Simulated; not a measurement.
Input structure:

```yaml
crystal:
  lattice:
    - [3.85346, 0.00000, 0.00000]
    - [-1.92673, 3.33719, 0.00000]
    - [0.00000, 0.00000, 17.45763]
  atoms:
    - { symbol: Cd, position: [0.00000, 0.00000, 0.00000] }
    - { symbol: Cl, position: [0.00000, 0.00000, 0.75000] }
    - { symbol: Cl, position: [0.33333, 0.66667, 0.91667] }
    - { symbol: Cd, position: [0.66667, 0.33333, 0.33333] }
    - { symbol: Cl, position: [0.66667, 0.33333, 0.08333] }
    - { symbol: Cl, position: [0.00000, 0.00000, 0.25000] }
    - { symbol: Cd, position: [0.33333, 0.66667, 0.66667] }
    - { symbol: Cl, position: [0.33333, 0.66667, 0.41667] }
    - { symbol: Cl, position: [0.66667, 0.33333, 0.58333] }
```

Q: Characterise the structure given above.

A: The formula is CdCl₂. The atoms follow space group R-3m (No. 166); the Bravais lattice is rhombohedral (trigonal R). In terms of structure types, this is cadmium chloride (CdCl₂) type. The cell comprises 3 formula units: 3 Cd, 6 Cl. The polyhedra are CdCl6 octahedra; they share edges. Cd is surrounded by six Cl in an octahedral arrangement at 2.66 Å. Each Cl has three Cd in a trigonal pyramidal arrangement at 2.66 Å. The contacts within bonding distance build CdCl2 layers parallel to (001).

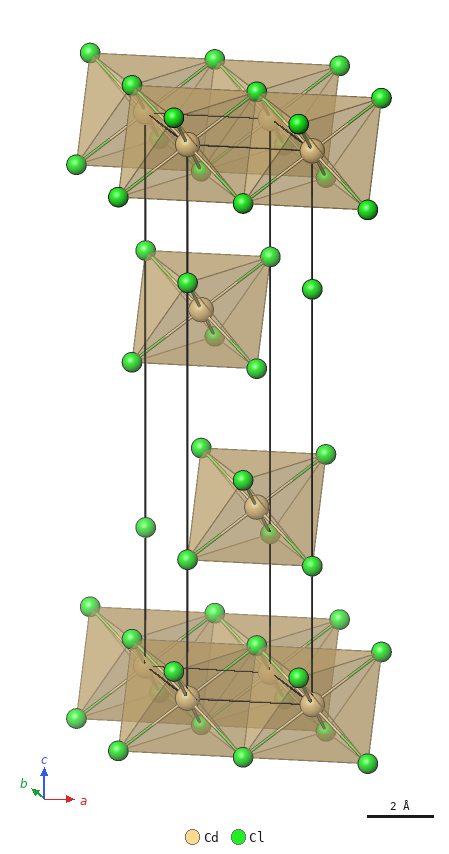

Polyhedral drawing of the structure, looking slightly off an axis. The frame is the conventional unit cell; atoms at its boundary are shown with their periodic copies. Some neighbours outside the box are added.

Source of the structure: a structure as deposited in the Crystallography Open Database. Earlier steps of the study may have refined or changed the cell and positions. It went into a calculation with the program.

The PBEsol single point behind this (18 atoms in its input) took 4.1 s of wall time on 4 threads (processor not recorded). Command: `dft run input.yaml --threads 4 --pin off --max-ram 5120MiB --backend cpu --events-out ev --progress --plain --runs-dir out`. The program was a development build.
